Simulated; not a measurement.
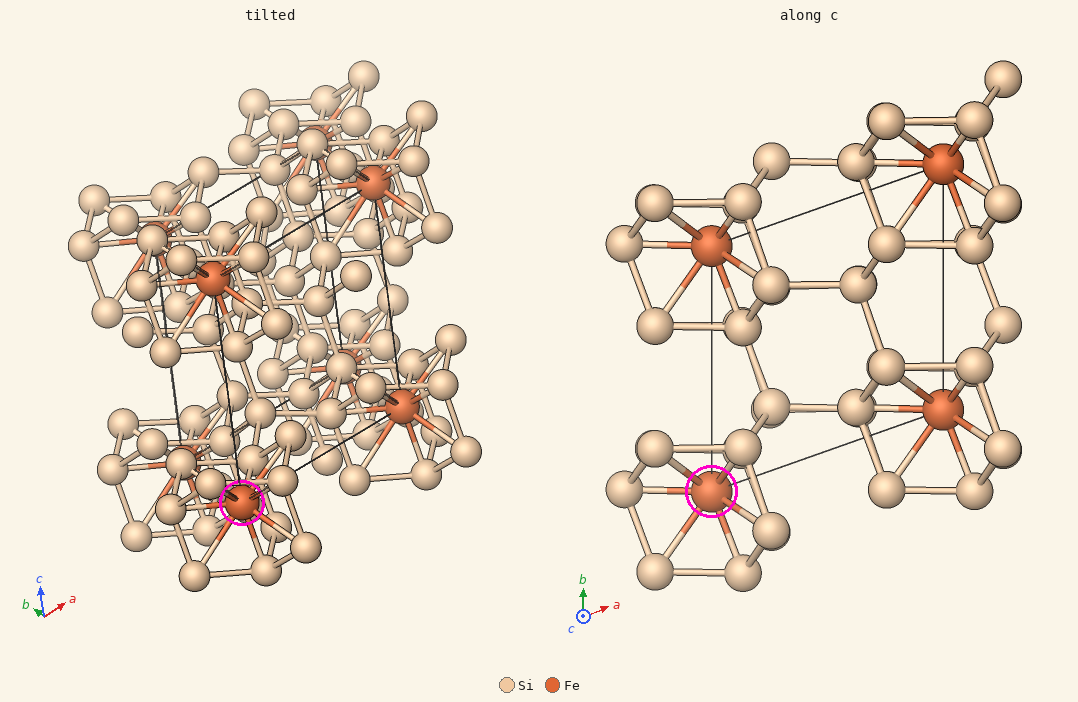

We look at a ball-and-stick model of the crystal slightly off an axis and along the c axis. Atoms at the boundary of the simulation cell (the box) are drawn once for each face, edge or corner they touch. The bonded neighbours beyond the faces are included.

Lattice parameters: a = 7.640 Å, b = 7.640 Å, c = 7.640 Å, α = 60.00°, β = 60.00°, γ = 60.00°.

The composition is FeSi₁₆.

Q: Describe the connectivity.

A: The bonds build a three-dimensional framework.

Q: Give the element and the coordination of the marked atom.

A: It is the only iron atom in the cell, bonded to ten Si at about 2.4 to 2.8 Å.

Origin of the cell: a structure listed in the Materials Project, repeated into a supercell with a point defect put in. Later steps of the study changed the cell or its atoms. The atoms were relaxed in a fixed cell with DFT LDA, scalar-relativistic, plane waves, PAW.

Run time: the LDA relaxation behind this (17 atoms in its input) needed 4.3 min (wall time) on 4 threads of Arm Neoverse N1, with a peak memory of 0.99 GiB. The host was shared, so the time is rough. The program was a development build.
